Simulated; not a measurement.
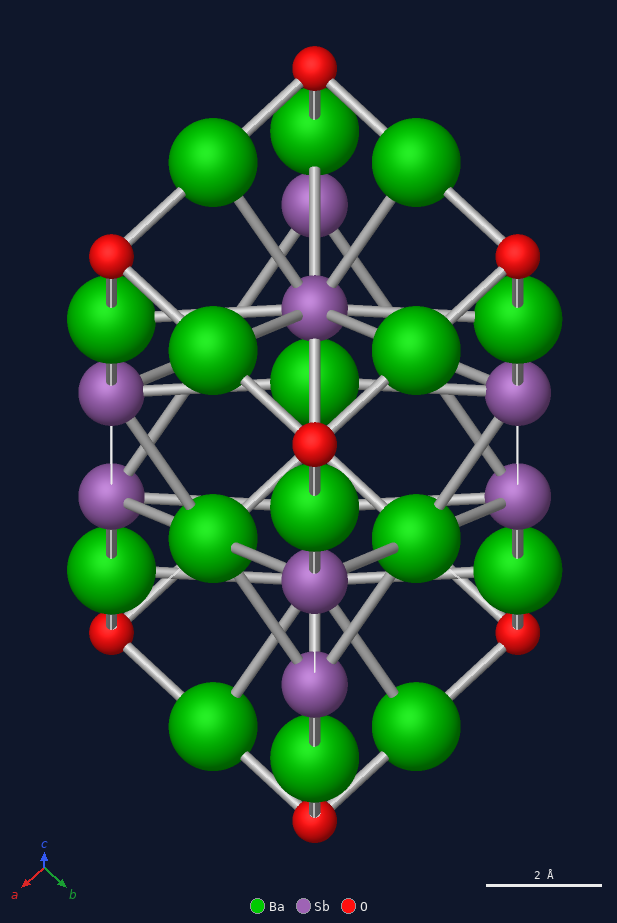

Crystal structure, ball-and-stick style, seen along [111]. The lines enclose the conventional unit cell; boundary atoms appear with their images.

The box has a = 5.034 Å, b = 5.034 Å, c = 17.388 Å, α = 90.00°, β = 90.00°, γ = 90.00°.

Connected in the drawing: Ba–O up to 3.41 Å, Ba–Sb up to 4.33 Å (cut-off distances).

The composition is Ba$_{4}$Sb$_{2}$O.

### State the lattice type.

Body-centred tetragonal.

### What are the neighbours of O?

Six Ba in a distorted octahedral arrangement at about 2.5 to 2.9 Å.

### Give the coordination environment of Sb.

Each Sb has nine Ba at about 3.4 to 3.6 Å.

Starting structure: a structure based on an entry of the Materials Project, with elements exchanged, so it need not be a known form of the compound. Earlier steps of the study, as a rule a relaxation of our own, may have changed the cell and positions, so they can lie some per cent off the listed ones. A calculation with the program used it as input.

At this level of theory the run's own cell isn't at rest (compressed, at 5 GPa), so its distances can differ from those at equilibrium, the more so the softer the solid.

Time and hardware: the PBEsol single point behind this (7 atoms in its input) took 7.8 s (wall time) on 8 threads of Arm Neoverse V2, with a peak memory of 1.1 GiB. Launch command: `dft run input.yaml --threads 8 --pin off --max-ram 14336MiB --backend cpu --events-out ev --progress --plain --runs-dir out`. The host was shared, and the program was a development build.
